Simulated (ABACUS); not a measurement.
## Run report: Pd, band-structure run

The run: band-structure run of Pd (Fm-3m, 1 atom in the cell). Method and program: Kohn-Sham DFT of a periodic cell, AM05, GBRV ultrasoft 1.5 PBEsol, no spin polarisation (ABACUS 3.10.1).

The structure derives from an entry of the Crystallography Open Database. It belongs to a series of runs on one base structure; here: bands on the converged density.

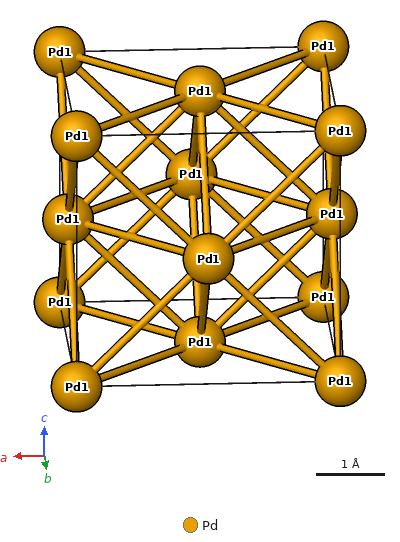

*The structure (ball-and-stick view of the cell 4 times as large as that of the calculation, set on its symmetry axes, seen at an oblique angle; atoms are numbered from 1 in the order of the input).*

Near neighbours in the crystal (not all of them lie inside the picture): Pd has 12 Pd at 2.75 Å.

## Results in brief

- outcome: converged
- space group (tolerance 0.01 Å): Fm-3m (225)
- electrons treated: 16
- Fermi energy of the self-consistent step: 18.626 eV
- hardware: 4 threads of Intel Xeon (Sapphire Rapids), 16 GiB of memory available, shared host
- wall time: 1.6 s (CPU time 6.4 s)
- peak memory: 0.36 GiB

## The input
```
INPUT_PARAMETERS
suffix              Pd
calculation         nscf
basis_type          pw
pseudo_dir          ./
symmetry            -1
dft_functional      GGA_X_AM05+GGA_C_AM05
ecutwfc             40.0
pseudo_rcut         10
nspin               1
nbands              18
ks_solver           dav
smearing_method     fd
smearing_sigma      0.00367493
scf_thr             1e-08
scf_nmax            100
mixing_type         broyden
mixing_beta         0.7
ecutrho             320.0
init_chg            file
pw_diag_thr         1e-07
out_band            1
kpar                4
```

## File STRU
```
ATOMIC_SPECIES
Pd 106.4200 pd_pbesol_v1.4.uspp.F.UPF

LATTICE_CONSTANT
5.2019751464

LATTICE_VECTORS
0.0000000000 0.7071067812 0.7071067812
0.7071067812 0.0000000000 0.7071067812
0.7071067812 0.7071067812 0.0000000000

ATOMIC_POSITIONS
Cartesian

Pd
0.0
1
0.0000000000 0.0000000000 0.0000000000 1 1 1
```

## File KPT
```
K_POINTS
12
Line
0.00000000 0.00000000 0.00000000 10 // G
0.50000000 0.00000000 0.50000000 10 // X
0.50000000 0.25000000 0.75000000 10 // W
0.37500000 0.37500000 0.75000000 10 // K
0.00000000 0.00000000 0.00000000 10 // G
0.50000000 0.50000000 0.50000000 10 // L
0.62500000 0.25000000 0.62500000 10 // U
0.50000000 0.25000000 0.75000000 10 // W
0.50000000 0.50000000 0.50000000 10 // L
0.37500000 0.37500000 0.75000000 1 // K
0.62500000 0.25000000 0.62500000 10 // U
0.50000000 0.00000000 0.50000000 1 // X
```

Run as:
```bash
OMP_NUM_THREADS=1 mpirun -np 4 abacus > log
```

## Output
```
ABACUS v3.10.1

               Atomic-orbital Based Ab-initio Computation at UStc

 ------------------------------------------------------------------------------------

 READING GENERAL INFORMATION
                           global_out_dir = OUT.Pd/
                           global_in_card = INPUT
                               pseudo_dir = ./
                              orbital_dir =
                                    DSIZE = 4
                                    GSIZE = 1

 READING UNITCELL INFORMATION
                                    ntype = 1
                  lattice constant (Bohr) = 5.20198
              lattice constant (Angstrom) = 2.75277

 READING ATOM TYPE 1
                               atom label = Pd
                      L=0, number of zeta = 1
                      L=1, number of zeta = 1
                      L=2, number of zeta = 1
             number of atom for this type = 1

                        TOTAL ATOM NUMBER = 1
CARTESIAN COORDINATES ( UNIT =       5.201975146400 Bohr ).
    atom                   x                   y                   z     mag                  vx                  vy                  vz
tauc_Pd1            0.0000000000        0.0000000000        0.0000000000  0.0000        0.0000000000        0.0000000000        0.0000000000

                          Volume (Bohr^3) = 99.5382
                             Volume (A^3) = 14.75

 Lattice vectors: (Cartesian coordinate: in unit of a_0)
                   +0           +0.707107           +0.707107
            +0.707107                  +0           +0.707107
            +0.707107           +0.707107                  +0
 Reciprocal vectors: (Cartesian coordinate: in unit of 2 pi/a_0)
            -0.707107           +0.707107           +0.707107
            +0.707107           -0.707107           +0.707107
            +0.707107           +0.707107           -0.707107
 The esolver type has been set to : ksdft_pw

                PAO radial cut off (Bohr) = 10

 Read in pseudopotential file is pd_pbesol_v1.4.uspp.F.UPF
                     pseudopotential type = US
          exchange-correlation functional = PBEsol
                 nonlocal core correction = 1
                        valence electrons = 16
                                     lmax = 2
                           number of zeta = 4
                     number of projectors = 6
                           L of projector = 0
                           L of projector = 0
                           L of projector = 1
                           L of projector = 1
                           L of projector = 2
                           L of projector = 2
 XC functional updated to : GGA_X_AM05+GGA_C_AM05
          exchange-correlation functional = GGA_X_AM05+GGA_C_AM05
     initial pseudo atomic orbital number = 12

 SETUP THE ELECTRONS NUMBER
            electron number of element Pd = 16
      total electron number of element Pd = 16
            AUTOSET number of electrons:  = 16
                           occupied bands = 8
                                   NBANDS = 18
                                   NLOCAL = 9

%%%%%%%%%%%%%%%%%%%%%%%%%%%%%%%%%%%%%%%%%%%%%%%%%%%%%%%%%%%%%%%%%%%%%%%%%%%%%%%%%%%%%%%%%%%%%%%%%%%%%%%%%%
 Warning: the number of valence electrons in pseudopotential > 10 for Pd: [Kr] 4d10
 Pseudopotentials with additional electrons can yield (more) accurate outcomes, but may be less efficient.
 If you're confident that your chosen pseudopotential is appropriate, you can safely ignore this warning.
%%%%%%%%%%%%%%%%%%%%%%%%%%%%%%%%%%%%%%%%%%%%%%%%%%%%%%%%%%%%%%%%%%%%%%%%%%%%%%%%%%%%%%%%%%%%%%%%%%%%%%%%%%

 SETUP THE PLANE WAVE BASIS
 energy cutoff for charge/potential (unit:Ry) = 160
            fft grid for charge/potential = [ 24, 24, 24 ]
                        fft grid division = [ 1, 1, 1 ]
        big fft grid for charge/potential = [ 30, 30, 30 ]
                                     nbxx = 27000
                                     nrxx = 13824

 SETUP PLANE WAVES FOR CHARGE/POTENTIAL
                    number of plane waves = 3479
                         number of sticks = 301

 PARALLEL PW FOR CHARGE/POTENTIAL
     PROC   COLUMNS(POT)             PW
        1            301           3479
 --------------- sum -------------------
        1            301           3479
                            number of |g| = 76
                                  max |g| = 109.5
                                  min |g| = 0

 energy cutoff for dense charge/potential (unit:Ry) = 320
      fft grid for dense charge/potential = [ 30, 30, 30 ]
                                     nrxx = 27000

 SETUP PLANE WAVES FOR dense CHARGE/POTENTIAL
                    number of plane waves = 9577
                         number of sticks = 595

 PARALLEL PW FOR dense CHARGE/POTENTIAL
     PROC   COLUMNS(POT)             PW
        1            595           9577
 --------------- sum -------------------
        1            595           9577
                            number of |g| = 149
                                  max |g| = 218
                                  min |g| = 0

----------- Double Check Mixing Parameters Begin ------------
mixing_type: broyden
mixing_beta: 0.7
mixing_gg0: 1
mixing_gg0_min: 0.1
mixing_ndim: 8
----------- Double Check Mixing Parameters End ------------

 SETUP K-POINTS
                                    nspin = 1
                                   nkstot = 102
K-POINTS DIRECT COORDINATES
 KPOINTS    DIRECT_X    DIRECT_Y    DIRECT_Z  WEIGHT
       1  0.00000000  0.00000000  0.00000000  1.0000
       2  0.05000000  0.00000000  0.05000000  1.0000
       3  0.10000000  0.00000000  0.10000000  1.0000
       4  0.15000000  0.00000000  0.15000000  1.0000
       5  0.20000000  0.00000000  0.20000000  1.0000
       6  0.25000000  0.00000000  0.25000000  1.0000
       7  0.30000000  0.00000000  0.30000000  1.0000
       8  0.35000000  0.00000000  0.35000000  1.0000
       9  0.40000000  0.00000000  0.40000000  1.0000
      10  0.45000000  0.00000000  0.45000000  1.0000
      11  0.50000000  0.00000000  0.50000000  1.0000
      12  0.50000000  0.02500000  0.52500000  1.0000
      13  0.50000000  0.05000000  0.55000000  1.0000
      14  0.50000000  0.07500000  0.57500000  1.0000
      15  0.50000000  0.10000000  0.60000000  1.0000
      16  0.50000000  0.12500000  0.62500000  1.0000
      17  0.50000000  0.15000000  0.65000000  1.0000
      18  0.50000000  0.17500000  0.67500000  1.0000
      19  0.50000000  0.20000000  0.70000000  1.0000
      20  0.50000000  0.22500000  0.72500000  1.0000
      21  0.50000000  0.25000000  0.75000000  1.0000
      22  0.48750000  0.26250000  0.75000000  1.0000
      23  0.47500000  0.27500000  0.75000000  1.0000
      24  0.46250000  0.28750000  0.75000000  1.0000
      25  0.45000000  0.30000000  0.75000000  1.0000
      26  0.43750000  0.31250000  0.75000000  1.0000
      27  0.42500000  0.32500000  0.75000000  1.0000
      28  0.41250000  0.33750000  0.75000000  1.0000
      29  0.40000000  0.35000000  0.75000000  1.0000
      30  0.38750000  0.36250000  0.75000000  1.0000
[... 72 further k points ...]

           k-point number in this process = 26
       minimum distributed K point number = 25

[... K-POINTS CARTESIAN COORDINATES: 26 rows ...]

[... K-POINTS DIRECT COORDINATES: 26 rows ...]

 SETUP PLANE WAVES FOR WAVE FUNCTIONS
     energy cutoff for wavefunc (unit:Ry) = 40
              fft grid for wave functions = [ 24, 24, 24 ]
                    number of plane waves = 645
                         number of sticks = 97

 PARALLEL PW FOR WAVE FUNCTIONS
     PROC   COLUMNS(POT)             PW
        1             97            645
 --------------- sum -------------------
        1             97            645

 SETUP NONLOCAL PSEUDOPOTENTIALS IN PLANE WAVE BASIS
 Pd non-local projectors:
 projector 1 L=0
 projector 2 L=0
 projector 3 L=1
 projector 4 L=1
 projector 5 L=2
 projector 6 L=2
      TOTAL NUMBER OF NONLOCAL PROJECTORS = 18

 Init Non-Local PseudoPotential table :
 Init Non-Local-Pseudopotential done.

                                     npwx = 444

 Make real space PAO into reciprocal space.
       max mesh points in Pseudopotential = 767
     dq(describe PAO in reciprocal space) = 0.01
                                    max q = 763

 number of pseudo atomic orbitals for Pd is 4
WARNING: norm of atomic wavefunction # 3 of atomic type Pd is 0.999938, renormalized
WARNING: norm of atomic wavefunction # 4 of atomic type Pd is 0.995317, renormalized

 -------------------------------------------
 NONSELF-CONSISTENT
 -------------------------------------------
                                 init_chg = file
 try to read charge from file
 Read in the charge density: OUT.Pd//Pd-CHARGE-DENSITY.restart

 PW ALGORITHM --------------- ION=   1  ELEC=   1--------------------------------
 k(1/102) Iter steps (avg)=10 threshold=1e-07
 k(2/102) Iter steps (avg)=10 threshold=1e-07
 k(3/102) Iter steps (avg)=10 threshold=1e-07
 k(4/102) Iter steps (avg)=9 threshold=1e-07
 k(5/102) Iter steps (avg)=11 threshold=1e-07
 k(6/102) Iter steps (avg)=12 threshold=1e-07
 k(7/102) Iter steps (avg)=11 threshold=1e-07
 k(8/102) Iter steps (avg)=11 threshold=1e-07
 k(9/102) Iter steps (avg)=12 threshold=1e-07
 k(10/102) Iter steps (avg)=12 threshold=1e-07
 k(11/102) Iter steps (avg)=16 threshold=1e-07
 k(12/102) Iter steps (avg)=13 threshold=1e-07
 k(13/102) Iter steps (avg)=15 threshold=1e-07
 k(14/102) Iter steps (avg)=12 threshold=1e-07
 k(15/102) Iter steps (avg)=16 threshold=1e-07
 k(16/102) Iter steps (avg)=13 threshold=1e-07
 k(17/102) Iter steps (avg)=15 threshold=1e-07
 k(18/102) Iter steps (avg)=12 threshold=1e-07
 k(19/102) Iter steps (avg)=13 threshold=1e-07
 k(20/102) Iter steps (avg)=13 threshold=1e-07
 k(21/102) Iter steps (avg)=13 threshold=1e-07
 k(22/102) Iter steps (avg)=12 threshold=1e-07
 k(23/102) Iter steps (avg)=13 threshold=1e-07
 k(24/102) Iter steps (avg)=12 threshold=1e-07
 k(25/102) Iter steps (avg)=13 threshold=1e-07
 k(26/102) Iter steps (avg)=12 threshold=1e-07
[... levels at 26 k points of this process ...]

 Density error is 0.00000000000
                          Error Threshold = 1.00000000000e-07
----------------------------------------------------------
     Energy           Rydberg                 eV
----------------------------------------------------------
 E_KohnSham     -198.4706117078      -2700.3312047713
 E_KS(sigma->0) -198.4698222003      -2700.3204629712
 E_Harris       -198.4706117078      -2700.3312047713
 E_band         -1.9627603716        -26.7047248627
 E_one_elec     -43.2102735265       -587.9059320992
 E_Hartree      35.2908386180        480.1564924027
 E_xc           -31.0046816976       -421.8403357636
 E_Ewald        -159.5449160867      -2170.7199457111
 E_entropy(-TS) -0.0015790149        -0.0214836001
 E_descf        0.0000000000         0.0000000000
 E_exx          0.0000000000         0.0000000000
 E_Fermi        1.3848363806         18.8416655740
----------------------------------------------------------

 charge density convergence is achieved
 final etot is -2700.3312048 eV
 EFERMI = 18.841665574 eV

 STATE ENERGY(eV) AND OCCUPATIONS    NSPIN == 1
 1/26 kpoint (Cartesian) = 0.0000 0.0000 0.0000 (411 pws)
       1       -30.9893      0.0196078
       2       -30.9893      0.0196078
       3       -30.9893      0.0196078
       4        11.3265      0.0196078
       5        15.7477      0.0196078
       6        15.7477      0.0196078
       7        15.7477      0.0196078
       8        17.3840      0.0196078
       9        17.3840      0.0196078
      10        36.3565        0.00000
      11        41.1631        0.00000
      12        41.1631        0.00000
      13        41.1631        0.00000
      14        45.6775        0.00000
      15        48.8736        0.00000
      16        48.8736        0.00000
      17        48.8736        0.00000
      18        55.1973        0.00000

 2/26 kpoint (Cartesian) = 0.0000 0.070711 0.0000 (419 pws)
       1       -30.9994      0.0196078
       2       -30.9931      0.0196078
       3       -30.9931      0.0196078
       4        11.4489      0.0196078
       5        15.6801      0.0196078
       6        15.8033      0.0196078
       7        15.8033      0.0196078
       8        17.3140      0.0196078
       9        17.4108      0.0196078
      10        36.4798        0.00000
      11        40.5922        0.00000
      12        41.0477        0.00000
      13        41.0477        0.00000
      14        46.5927        0.00000
      15        48.4806        0.00000
      16        48.4806        0.00000
      17        49.0101        0.00000
      18        53.5046        0.00000

 3/26 kpoint (Cartesian) = 0.0000 0.14142 0.0000 (427 pws)
       1       -31.0285      0.0196078
       2       -31.0042      0.0196078
       3       -31.0042      0.0196078
       4        11.8059      0.0196078
       5        15.4884      0.0196078
       6        15.9682      0.0196078
       7        15.9682      0.0196078
       8        17.1205      0.0196078
       9        17.4893      0.0196078
      10        36.8283        0.00000
      11        39.5715        0.00000
      12        40.6083        0.00000
      13        40.6083        0.00000
      14        47.8521        0.00000
      15        47.8521        0.00000
      16        48.5445        0.00000
      17        49.4281        0.00000
      18        50.7251        0.00000

 4/26 kpoint (Cartesian) = 0.0000 0.21213 0.0000 (419 pws)
       1       -31.0733      0.0196078
       2       -31.0214      0.0196078
       3       -31.0214      0.0196078
       4        12.3597      0.0196078
       5        15.2017      0.0196078
       6        16.2375      0.0196078
       7        16.2375      0.0196078
       8        16.8599      0.0196078
       9        17.6132      0.0196078
      10        37.3437        0.00000
      11        38.6466        0.00000
      12        39.6977        0.00000
      13        39.6977        0.00000
      14        47.5094        0.00000
      15        47.6927        0.00000
      16        47.6927        0.00000
      17        50.1506        0.00000
      18        51.2615        0.00000

 5/26 kpoint (Cartesian) = 0.0000 0.28284 0.0000 (423 pws)
       1       -31.1292      0.0196078
       2       -31.0431      0.0196078
       3       -31.0431      0.0196078
       4        13.0137      0.0196078
       5        14.8592      0.0196078
       6        16.6011      0.0196078
       7        16.6011      0.0196078
       8        16.6560      0.0196078
       9        17.7723      0.0196078
      10        37.8732        0.00000
      11        37.9459        0.00000
      12        38.3719        0.00000
      13        38.3719        0.00000
      14        44.6985        0.00000
      15        48.2050        0.00000
      16        48.2050        0.00000
      17        51.2080        0.00000
      18        53.8375        0.00000

 6/26 kpoint (Cartesian) = 0.0000 0.35355 0.0000 (431 pws)
       1       -31.1901      0.0196078
       2       -31.0670      0.0196078
       3       -31.0670      0.0196078
       4        13.5486      0.0196078
       5        14.5006      0.0196078
       6        16.7578      0.0196078
       7        17.0420      0.0196078
       8        17.0420      0.0196078
       9        17.9529      0.0196078
      10        36.8525        0.00000
      11        36.8525        0.00000
      12        37.0480        0.00000
      13        38.5537        0.00000
      14        42.2768        0.00000
      15        49.2891        0.00000
      16        49.2891        0.00000
      17        52.6266        0.00000
      18        55.3017        0.00000

[... levels at 20 further k points ...]

 --------------------------------------------
 !FINAL_ETOT_IS -2700.331204771283 eV
 --------------------------------------------

 Output bands in file: OUT.Pd/BANDS_1.dat
```

## Standard output
```
ABACUS v3.10.1

               Atomic-orbital Based Ab-initio Computation at UStc

 dft_functional readin is: GGA_X_AM05+GGA_C_AM05
 dft_functional in pseudopot file is: PBEsol
 Please make sure this is what you need

%%%%%%%%%%%%%%%%%%%%%%%%%%%%%%%%%%%%%%%%%%%%%%%%%%%%%%%%%%%%%%%%%%%%%%%%%%%%%%%%%%%%%%%%%%%%%%%%%%%%%%%%%
 Warning: the number of valence electrons in pseudopotential > 10 for Pd: [Kr] 4d10
 Pseudopotentials with additional electrons can yield (more) accurate outcomes, but may be less efficient.
 If you're confident that your chosen pseudopotential is appropriate, you can safely ignore this warning.
%%%%%%%%%%%%%%%%%%%%%%%%%%%%%%%%%%%%%%%%%%%%%%%%%%%%%%%%%%%%%%%%%%%%%%%%%%%%%%%%%%%%%%%%%%%%%%%%%%%%%%%%%

 UNIFORM GRID DIM        : 24 * 24 * 24
 UNIFORM GRID DIM(BIG)   : 30 * 30 * 30
 UNIFORM GRID DIM(DENSE) : 30 * 30 * 30
func,idGGA_X_AM05 120
func,idGGA_C_AM05 135
 ---------------------------------------------------------
 ---------------------------------------------------------
 SPIN    KPOINTS         PROCESSORS  THREADS
 1       102             4           4
 ---------------------------------------------------------
 Use plane wave basis
 ---------------------------------------------------------
 ELEMENT NATOM       XC
 Pd      1
 ---------------------------------------------------------
 Initial plane wave basis and FFT box
 ---------------------------------------------------------
 -------------------------------------------
 NONSELF-CONSISTENT :
 -------------------------------------------
 START CHARGE      : file
 ITER       ETOT/eV          EDIFF/eV         DRHO     TIME/s
 DA1     -2.70033120e+03   0.00000000e+00   0.0000e+00   1.00
```
